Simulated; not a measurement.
# Geometry relaxation of InP (part 1 of 2)

- system: InP (F-43m, 2 atoms in the cell)
- method: DFT, LDA, plane waves, PAW, no spin polarisation

The structure derives from an entry of the Crystallography Open Database. Some settings of this run were made unusual or wrong on purpose. Figures and captions count atoms from 1; the log counts them from 0 in places.

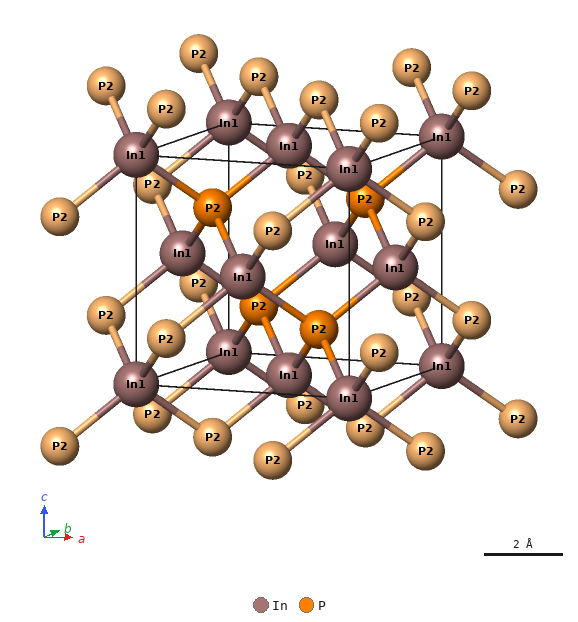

Fig. 1: The input geometry (ball-and-stick view of the cell 4 times as large as that of the calculation, set on its symmetry axes, seen slightly off an axis; neighbours outside the cell are drawn fainter; atoms are numbered from 1 in the order of the input). Near neighbours in the crystal (not all of them lie inside the picture): In has 4 P at 2.58 Å; P has 4 In at 2.58 Å.

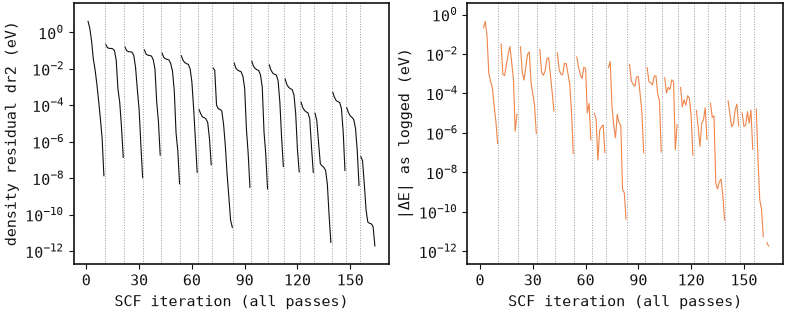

Fig. 2: Convergence of the self-consistent field: density residual dr2 and size of the energy change against the SCF iteration. The dotted lines part the SCF passes of the relaxation: geometry steps, rejected trials and re-solves on a re-selected basis. The 17 passes take 8 to 12 iterations each, 164 in all.

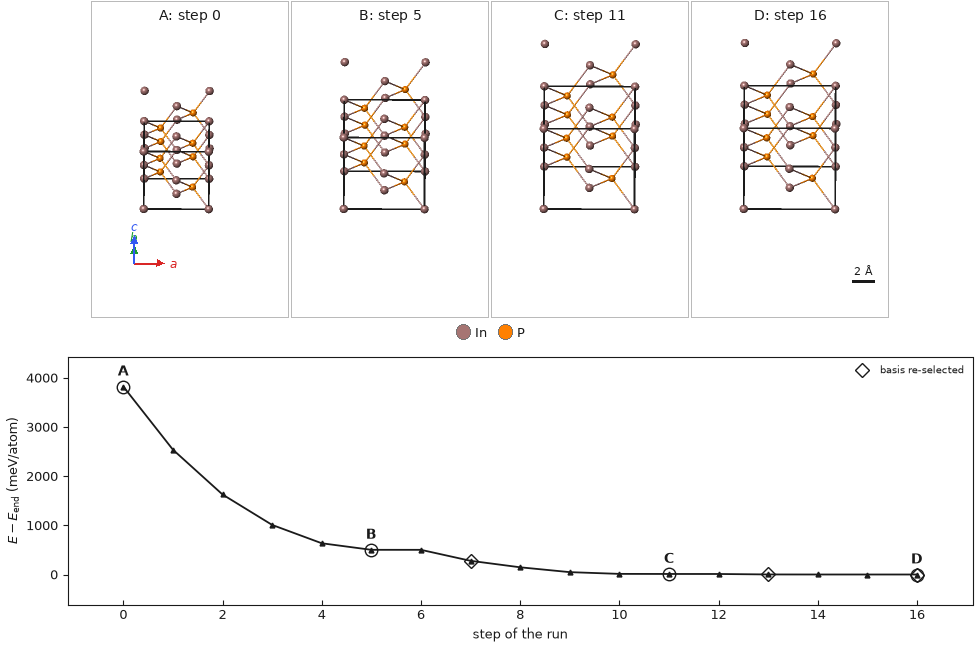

Fig. 3: Frames of the relaxation (ball-and-stick view of the cell 4 times as large as that of the calculation, set on its symmetry axes, repeated 1 × 2 × 1, seen at an oblique angle) above the curves, on which the letters mark them (the first geometry is step 0 here and step 1 in the log).

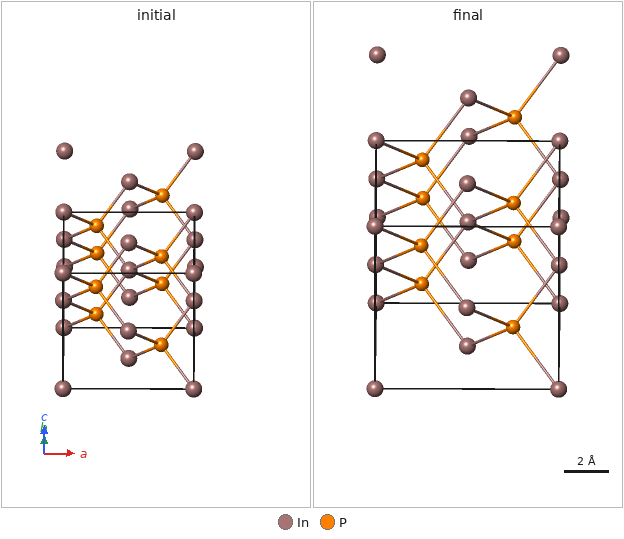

Fig. 4: Before (left) and after (right) the relaxation, at one scale (ball-and-stick view of the cell 4 times as large as that of the calculation, set on its symmetry axes, repeated 1 × 2 × 1, seen at an oblique angle). No atom moves by more than 0.005 Å relative to the cell. Cell: a = b = c 5.960 → 8.374 Å (+40.5 %). Volume +177.4 %. Distances before and after: In1–P2 2.581 → 3.626 Å. Bonds break: In1–P2 (2.58 → 3.63 Å). The space group stays F-43m (No. 216). Over 13 geometry steps the energy falls by 3822 meV per atom. All forces vanish by symmetry, so only the cell relaxes. The pressure goes from 62.31 to 0.00 GPa. 2 further SCFs at an unchanged geometry re-selected the plane-wave basis for the new cell. The energy change given includes the shifts at the re-selections in mid-walk, which come without any move. A last SCF at the same geometry on a re-selected plane-wave basis shifts the energy by −0.2 meV per atom. (Atoms are counted from 1 in the order of the input.)

The input and output of the run follow.

The input:
```yaml
crystal:
  lattice:
    - [0.0, 2.9800342118, 2.9800342118]
    - [2.9800342118, 0.0, 2.9800342118]
    - [2.9800342118, 2.9800342118, 0.0]
  atoms:
    - { symbol: In, position: [0.0, 0.0, 0.0] }
    - { symbol: P, position: [0.25, 0.25, 0.25] }
basis:
  ecutwfc: 420
kpoints:
  mp_grid: { grid: [1, 1, 1] }
hamiltonian:
  xc: lda
scf:
  occupations: { method: gaussian, width: 0.02 }
  max_iter: 60
output:
  forces: true
  eigenvalues: true
  stress: true
relax:
  adjacent_minimum: "off"
  f_tol: 0.005
  max_steps: 50
  cell: { stress_tol: 0.05 }
```

Run as:
```bash
dft run input.yaml --threads 1 --pin off --max-ram 2560MiB --backend cpu --events-out ev --progress --plain --runs-dir out
```

Log:
```
The last accepted step is kept in [file] (removed where the run ends without a failure and the disk answers)
Engine: dft, x86_64-unknown-linux-gnu
Pseudopotentials: kind: paw
Pseudopotential: In, paw, valence charge 13, recommended cutoff 420 eV (normal), In.paw
Pseudopotential: P, paw, valence charge 5, recommended cutoff 420 eV (normal), P.paw
Functional definition: SPW92
  exchange = slater_x
  correlation = pw_c
Crystal: 2 atoms, lattice volume = 52.929 Å³
Basis set: ecut = 420 eV, 1037 PW (Γ)
Bands: 13, of which v1, the nominal top of the filled ones, is band 9 counted from 1 (8 counted from 0)
Symmetry: 24 space group operations
Space group: F-43m (ITA 216), of the structure as read, at distance tolerance 3.8e-5 Å
k-points: 1
Non-local potential: In, projectors of the file, l = 0: 2, l = 1: 2, l = 2: 2, l = 3: 2
Non-local potential: P, projectors of the file, l = 0: 2, l = 1: 2, l = 2: 2
PAW form: soft (Blöchl's): semilocal exchange-correlation on the pseudo side does not see the compensation charge
PAW frozen core: In, regenerated for the run's functional, and the local potential with it (the file was generated under x = pbe(κ = 0.804, μ = 0.2195149727645171), c = pbe(β = 0.06672455060314922))
PAW frozen core: P, regenerated for the run's functional, and the local potential with it (the file was generated under x = pbe(κ = 0.804, μ = 0.2195149727645171), c = pbe(β = 0.06672455060314922))
PAW one-centre angular grid: In, 590 points (default); XC on 64 Gauss nodes
PAW one-centre angular grid: P, 110 points (default); XC on 64 Gauss nodes
Initial density: superposition of atomic densities (neutral atoms: chi_scale 0, normalization atom), corrected by the library's trained network
Initial wavefunctions: pseudopotential atomic-orbital guess
Functional: x = slater, c = lda
SCF iter   1: F=—  HF=-6169.766433 eV  |F-HF|=—  |Δ(HF+E_count)|=         —  Δρ=6.06e-2  dr2=4.00e0  ethr=1.77e-3  ⟨swp⟩=6.0  Hψ=88  notcnv=0
preconditioner: auto → none  [insulator: Δε(μ)=0.141 eV  Ē_g=11.997 eV  σ=0.020 eV  W_gap=1.00  n_scr=14 (ndim 8)  ℏωp=21.7 eV  f_vac=0.030  D(μ)=0.00/eV (n_scr^D=0)  ε∞_Penn≈4.3]
SCF iter   2: F=—  HF=-6169.557144 eV  |F-HF|=—  |Δ(HF+E_count)|=   2.09e-1  Δρ=3.95e-2  dr2=1.63e0  ethr=1.77e-3  ⟨swp⟩=6.0  Hψ=43  notcnv=0  defer=1
preconditioner: auto → LDOS  [insulator: Δε(μ)=2.548 eV  Ē_g=12.147 eV  σ=0.020 eV  W_gap=0.67  n_scr=14 (ndim 8)  ℏωp=21.7 eV  f_vac=0.086  D(μ)=154.26/eV (n_scr^D=8362)  ε∞_Penn≈4.2  β→1.0]
SCF iter   3: F=—  HF=-6169.106678 eV  |F-HF|=—  |Δ(HF+E_count)|=   4.50e-1  Δρ=2.25e-2  dr2=3.26e-1  ethr=1.77e-3  ⟨swp⟩=4.0  Hψ=33  notcnv=0
SCF iter   4: F=—  HF=-6169.029771 eV  |F-HF|=—  |Δ(HF+E_count)|=   7.69e-2  Δρ=7.41e-3  dr2=3.37e-2  ethr=1.77e-3  ⟨swp⟩=3.0  Hψ=30  notcnv=0
SCF iter   5: F=—  HF=-6169.028719 eV  |F-HF|=—  |Δ(HF+E_count)|=   1.05e-3  Δρ=3.32e-3  dr2=8.66e-3  ethr=1.87e-4  ⟨swp⟩=2.0  Hψ=20  notcnv=0
SCF iter   6: F=—  HF=-6169.029151 eV  |F-HF|=—  |Δ(HF+E_count)|=   4.32e-4  Δρ=1.48e-3  dr2=1.46e-3  ethr=4.81e-5  ⟨swp⟩=4.0  Hψ=29  notcnv=0
SCF iter   7: F=—  HF=-6169.028960 eV  |F-HF|=—  |Δ(HF+E_count)|=   1.91e-4  Δρ=5.47e-4  dr2=1.76e-4  ethr=8.11e-6  ⟨swp⟩=2.0  Hψ=17  notcnv=0
SCF iter   8: F=—  HF=-6169.028935 eV  |F-HF|=—  |Δ(HF+E_count)|=   2.55e-5  Δρ=1.76e-4  dr2=1.83e-5  ethr=9.79e-7  ⟨swp⟩=2.0  Hψ=14  notcnv=0
SCF iter   9: F=—  HF=-6169.028939 eV  |F-HF|=—  |Δ(HF+E_count)|=   4.10e-6  Δρ=5.55e-5  dr2=1.46e-6  ethr=1.02e-7  ⟨swp⟩=2.0  Hψ=17  notcnv=0
SCF iter  10: F=-6169.028939 eV  HF=-6169.028939 eV  |F-HF|=6.90e-9  |Δ(HF+E_count)|=   2.86e-7  Δρ=4.59e-6  dr2=1.36e-8  ethr=5.56e-10  ⟨swp⟩=5.0  Hψ=77  notcnv=0
SCF 1 converged in 10 iterations: F = -6169.028939 eV  dr2 = 1.36e-8
  greatest PAW one-centre occupation: 0.982 electrons in one spin orbital (limit 2), on the In atom at site 0 (counted from 0), in its partial waves of l = 2
relax step   1: F+E_penalty+E_count = -6169.02893870 eV  Δ(F+E_penalty+E_count) = +0.000e0 eV  max|allowed force component| = 2.592e-23 eV/Å  Δτ_max = 0.0000 Å  P = +62.306 GPa  Ω = 52.929 Å³  (10 SCF iters, dr2 threshold 1.00e-7 eV, accepted)
Crystal: 2 atoms, lattice volume = 61.053 Å³
Basis set: ecut = 420 eV, 1243 PW (Γ)
Initial density: handed on by an earlier stage of this run
Initial wavefunctions: those handed on with the density
iter 1 solved again at ethr=1.22e-3 eV; its pass at ethr=3.10e-3 eV (dr2=2.19e-1 eV) is discarded
SCF iter   1: F=—  HF=-6171.668522 eV  |F-HF|=—  |Δ(HF+E_count)|=         —  Δρ=1.40e-2  dr2=2.22e-1  ethr=1.22e-3  ⟨swp⟩=1.0  Hψ=115  notcnv=0
preconditioner: auto → LDOS  [insulator: Δε(μ)=2.870 eV  Ē_g=11.606 eV  σ=0.020 eV  W_gap=0.67  n_scr=14 (ndim 8)  ℏωp=20.2 eV  f_vac=0.109  D(μ)=154.26/eV (n_scr^D=8362)  ε∞_Penn≈4.0  β→1.0]
SCF iter   2: F=—  HF=-6171.636176 eV  |F-HF|=—  |Δ(HF+E_count)|=   3.23e-2  Δρ=1.18e-2  dr2=1.45e-1  ethr=1.22e-3  ⟨swp⟩=1.0  Hψ=13  notcnv=0
SCF iter   3: F=—  HF=-6171.635244 eV  |F-HF|=—  |Δ(HF+E_count)|=   9.32e-4  Δρ=1.07e-2  dr2=1.31e-1  ethr=8.06e-4  ⟨swp⟩=1.0  Hψ=13  notcnv=0
SCF iter   4: F=—  HF=-6171.636049 eV  |F-HF|=—  |Δ(HF+E_count)|=   8.06e-4  Δρ=1.10e-2  dr2=1.31e-1  ethr=7.27e-4  ⟨swp⟩=1.0  Hψ=13  notcnv=0
SCF iter   5: F=—  HF=-6171.633064 eV  |F-HF|=—  |Δ(HF+E_count)|=   2.99e-3  Δρ=1.06e-2  dr2=1.25e-1  ethr=7.26e-4  ⟨swp⟩=1.0  Hψ=13  notcnv=0
SCF iter   6: F=—  HF=-6171.623737 eV  |F-HF|=—  |Δ(HF+E_count)|=   9.33e-3  Δρ=9.81e-3  dr2=9.90e-2  ethr=6.93e-4  ⟨swp⟩=1.0  Hψ=13  notcnv=0
SCF iter   7: F=—  HF=-6171.599523 eV  |F-HF|=—  |Δ(HF+E_count)|=   2.42e-2  Δρ=6.60e-3  dr2=2.94e-2  ethr=5.50e-4  ⟨swp⟩=3.0  Hψ=20  notcnv=0
SCF iter   8: F=—  HF=-6171.595735 eV  |F-HF|=—  |Δ(HF+E_count)|=   3.79e-3  Δρ=1.21e-3  dr2=7.47e-4  ethr=1.63e-4  ⟨swp⟩=2.0  Hψ=20  notcnv=0
SCF iter   9: F=—  HF=-6171.596269 eV  |F-HF|=—  |Δ(HF+E_count)|=   5.34e-4  Δρ=3.62e-4  dr2=1.43e-4  ethr=4.15e-6  ⟨swp⟩=2.0  Hψ=20  notcnv=0
SCF iter  10: F=—  HF=-6171.596267 eV  |F-HF|=—  |Δ(HF+E_count)|=   1.20e-6  Δρ=1.11e-4  dr2=6.26e-6  ethr=7.93e-7  ⟨swp⟩=3.0  Hψ=24  notcnv=0
SCF iter  11: F=-6171.596276 eV  HF=-6171.596276 eV  |F-HF|=6.61e-8  |Δ(HF+E_count)|=   8.73e-6  Δρ=1.39e-5  dr2=1.37e-7  ethr=1.11e-9  ⟨swp⟩=6.0  Hψ=74  notcnv=0
SCF 2 converged in 11 iterations: F = -6171.596276 eV  dr2 = 1.37e-7
[... from here on the iterations of each SCF are left out, up to the last one ...]
relax step   2: F+E_penalty+E_count = -6171.59627604 eV  Δ(F+E_penalty+E_count) = -2.567e0 eV  max|allowed force component| = 3.033e-24 eV/Å  Δτ_max = 0.0000 Å  P = +40.749 GPa  Ω = 61.053 Å³  energy of the carried Pulay correction = -2.372e-3 eV  (11 SCF iters, dr2 threshold 2.00e-7 eV, accepted)
Crystal: 2 atoms, lattice volume = 69.969 Å³
Basis set: ecut = 420 eV, 1363 PW (Γ)
preconditioner: auto → LDOS  [insulator: Δε(μ)=2.857 eV  Ē_g=11.419 eV  σ=0.020 eV  W_gap=0.67  n_scr=14 (ndim 8)  ℏωp=18.8 eV  f_vac=0.124  D(μ)=154.26/eV (n_scr^D=8362)  ε∞_Penn≈3.7  β→1.0]
SCF 3 converged in 11 iterations: F = -6173.418539 eV  dr2 = 1.06e-8
relax step   3: F+E_penalty+E_count = -6173.41853899 eV  Δ(F+E_penalty+E_count) = -1.822e0 eV  max|allowed force component| = 2.413e-24 eV/Å  Δτ_max = 0.0000 Å  P = +25.956 GPa  Ω = 69.969 Å³  energy of the carried Pulay correction = -4.617e-3 eV  (11 SCF iters, dr2 threshold 2.00e-7 eV, accepted)
Crystal: 2 atoms, lattice volume = 79.713 Å³
Basis set: ecut = 420 eV, 1471 PW (Γ)
preconditioner: auto → LDOS  [insulator: Δε(μ)=2.812 eV  Ē_g=11.280 eV  σ=0.020 eV  W_gap=0.67  n_scr=14 (ndim 8)  ℏωp=17.6 eV  f_vac=0.148  D(μ)=154.26/eV (n_scr^D=8362)  ε∞_Penn≈3.4  β→1.0]
SCF 4 converged in 10 iterations: F = -6174.656131 eV  dr2 = 1.83e-7
relax step   4: F+E_penalty+E_count = -6174.65613088 eV  Δ(F+E_penalty+E_count) = -1.238e0 eV  max|allowed force component| = 1.155e-24 eV/Å  Δτ_max = 0.0000 Å  P = +15.510 GPa  Ω = 79.713 Å³  energy of the carried Pulay correction = -6.733e-3 eV  (10 SCF iters, dr2 threshold 2.00e-7 eV, accepted)
Crystal: 2 atoms, lattice volume = 90.323 Å³
Basis set: ecut = 420 eV, 1807 PW (Γ)
preconditioner: auto → LDOS  [insulator: Δε(μ)=2.743 eV  Ē_g=11.179 eV  σ=0.020 eV  W_gap=0.67  n_scr=14 (ndim 8)  ℏωp=16.6 eV  f_vac=0.228  D(μ)=154.26/eV (n_scr^D=8362)  ε∞_Penn≈3.2  β→1.0]
SCF 5 converged in 11 iterations: F = -6175.402087 eV  dr2 = 4.86e-9
relax step   5: F+E_penalty+E_count = -6175.40208653 eV  Δ(F+E_penalty+E_count) = -7.460e-1 eV  max|allowed force component| = 5.239e-24 eV/Å  Δτ_max = 0.0000 Å  P = +7.444 GPa  Ω = 90.323 Å³  energy of the carried Pulay correction = -8.720e-3 eV  (11 SCF iters, dr2 threshold 2.00e-7 eV, accepted)
Crystal: 2 atoms, lattice volume = 101.657 Å³
Basis set: ecut = 420 eV, 1989 PW (Γ)
preconditioner: auto → LDOS  [insulator: Δε(μ)=2.659 eV  Ē_g=11.110 eV  σ=0.020 eV  W_gap=0.67  n_scr=14 (ndim 8)  ℏωp=15.6 eV  f_vac=0.270  D(μ)=154.26/eV (n_scr^D=7798)  ε∞_Penn≈3.0  β→1.0]
SCF 6 converged in 10 iterations: F = -6175.668883 eV  dr2 = 2.08e-8
relax step   6: F+E_penalty+E_count = -6175.66888330 eV  Δ(F+E_penalty+E_count) = -2.668e-1 eV  max|allowed force component| = 1.654e-24 eV/Å  Δτ_max = 0.0000 Å  P = +0.258 GPa  Ω = 101.657 Å³  energy of the carried Pulay correction = -1.055e-2 eV  (10 SCF iters, dr2 threshold 2.00e-7 eV, accepted)
Crystal: 2 atoms, lattice volume = 102.118 Å³
preconditioner: auto → LDOS  [insulator: Δε(μ)=2.789 eV  Ē_g=11.185 eV  σ=0.020 eV  W_gap=0.67  n_scr=14 (ndim 8)  ℏωp=15.6 eV  f_vac=0.247  D(μ)=154.26/eV (n_scr^D=7798)  ε∞_Penn≈2.9  β→1.0]
SCF 7 converged in 8 iterations: F = -6175.669150 eV  dr2 = 5.43e-8
relax step   7: F+E_penalty+E_count = -6175.66915021 eV  Δ(F+E_penalty+E_count) = -2.669e-4 eV  max|allowed force component| = 9.926e-24 eV/Å  Δτ_max = 0.0000 Å  P = -0.025 GPa  Ω = 102.118 Å³  energy of the carried Pulay correction = -1.062e-2 eV  (8 SCF iters, dr2 threshold 1.67e-7 eV, accepted)
Initial wavefunctions: pseudopotential atomic-orbital guess (no wavefunctions were taken with the density)
preconditioner: auto → LDOS  [insulator: Δε(μ)=2.778 eV  Ē_g=11.191 eV  σ=0.020 eV  W_gap=0.67  n_scr=14 (ndim 8)  ℏωp=15.6 eV  f_vac=0.249  D(μ)=154.26/eV (n_scr^D=7798)  ε∞_Penn≈2.9  β→1.0]
SCF 8 converged in 12 iterations: F = -6176.116077 eV  dr2 = 1.98e-11
relax step   8: F+E_penalty+E_count = -6176.11607704 eV  Δ(F+E_penalty+E_count) = -4.469e-1 eV  max|allowed force component| = 1.413e-24 eV/Å  Δτ_max = 0.0000 Å  P = +5.628 GPa  Ω = 102.118 Å³  stress off target by 5.63e0 GPa  SCF on the basis re-selected at this cell (its energy is not comparable with the rows above)  (12 SCF iters)
basis re-selected at this cell: Δ(F+E_penalty+E_count) = -4.469e-1 eV, ΔP = +5.653 GPa vs the last step (what re-selecting the basis moved, of the pressure what is left beyond the Pulay correction that the steps carried, after the strain that the cell walked since its last selection, with what the two solves' SCF thresholds leave and, on support functions, any second-order correction that the steps lacked; it is no measure of the basis error at this ecutwfc). The dense FFT grid was sized anew with the basis: this SCF ran on 36×36×36 points, the steps before it on 30×30×30, so part of this shift can come from that change (see relax.cell in the input reference). This SCF's stress stands 5.63e0 GPa from its target on what of the cell is left free (relax.cell.stress_tol is 5.00e-2 GPa) and its largest allowed force component is 1.41e-24 eV/Å (relax.f_tol is 5.00e-3 eV/Å): not within both, so this SCF does not close the relaxation
Crystal: 2 atoms, lattice volume = 111.595 Å³
Basis set: ecut = 420 eV, 2133 PW (Γ)
preconditioner: auto → LDOS  [insulator: Δε(μ)=2.577 eV  Ē_g=11.030 eV  σ=0.020 eV  W_gap=0.67  n_scr=14 (ndim 8)  ℏωp=14.9 eV  f_vac=0.294  D(μ)=154.26/eV (n_scr^D=7390)  ε∞_Penn≈2.8  β→1.0]
SCF 9 converged in 10 iterations: F = -6176.379485 eV  dr2 = 3.13e-9
```
